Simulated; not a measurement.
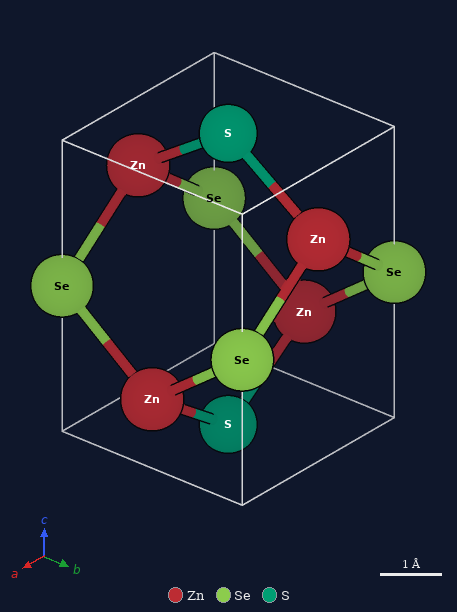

Reference structure: crystalline Zn2SeS (set up in P-4m2) in its unrelaxed database cell. Style: ball-and-stick. Shown: the cell of the calculation, from a free direction.

Computed with DFT PBE, scalar-relativistic, plane waves, PAW. Set-up: plane-wave cutoff 420 eV; k-point mesh 8 × 8 × 6; occupations gaussian; smearing width 0.02 eV; no spin polarisation.

The variant: The cell is strained by +7.7 % along c and +1.7 % across it (volume +11.4 %) and the Zn atoms are displaced by 0.38 Å relative to the cell: Zn1 0.38 Å along +c. No relaxation follows.

Input
```yaml
crystal:
  lattice:
    - [3.9758622186, 0.0, 0.0]
    - [0.0, 3.9758622186, 0.0]
    - [0.0, 0.0, 5.9474836692]
  atoms:
    - { symbol: Zn, position: [0.5, 0.0, 0.8270886243] }
    - { symbol: Zn, position: [0.0, 0.5, 0.1729113757] }
    - { symbol: Se, position: [0.0, 0.0, 0.5] }
    - { symbol: S, position: [0.5, 0.5, 0.0] }
basis:
  ecutwfc: 420
kpoints:
  mp_grid: { grid: [8, 8, 6] }
hamiltonian:
  xc: pbe
scf:
  occupations: { method: gaussian, width: 0.02 }
output:
  forces: true
  stress: true
  eigenvalues: true
```

What does the calculation give for the changed structure?

Answer. Energy change: +316 meV per atom. The pressure goes from 2.2 to −1.2 GPa. The principal stresses (compression positive) are −6.9 GPa along c and 1.6 GPa across it. The largest forces, 2.9 eV/Å, act on Zn1 and Zn2; on Zn1 it points along −c. The forces point straight back along the displacements (cosine −1.00). The gap on the k-mesh of 1.61 eV closes: the variant is metallic. Among the bonded contacts that change: Se–Zn 2.435 → 2.781 Å, S–Zn 2.352 → 2.238 Å. The space group stays P-4m2 (No. 115).

The changed structure in the same view:

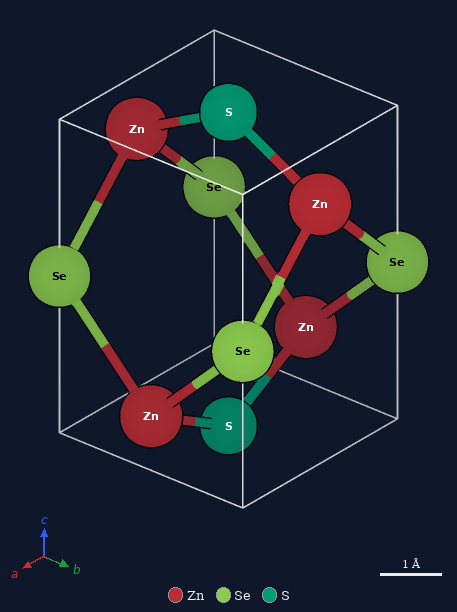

Cost: of two timed runs behind this (PBE single point; inputs of 4 atoms), the shorter took 6.6 s of wall time and the longer 20 s, on one thread of Arm Neoverse V1 (where recorded). Launch command of the longer: `dft run input.yaml --threads 1 --pin off --max-ram 2560MiB --backend cpu --events-out ev --progress --plain --runs-dir out`. Some hosts were shared, and the program was a development build.
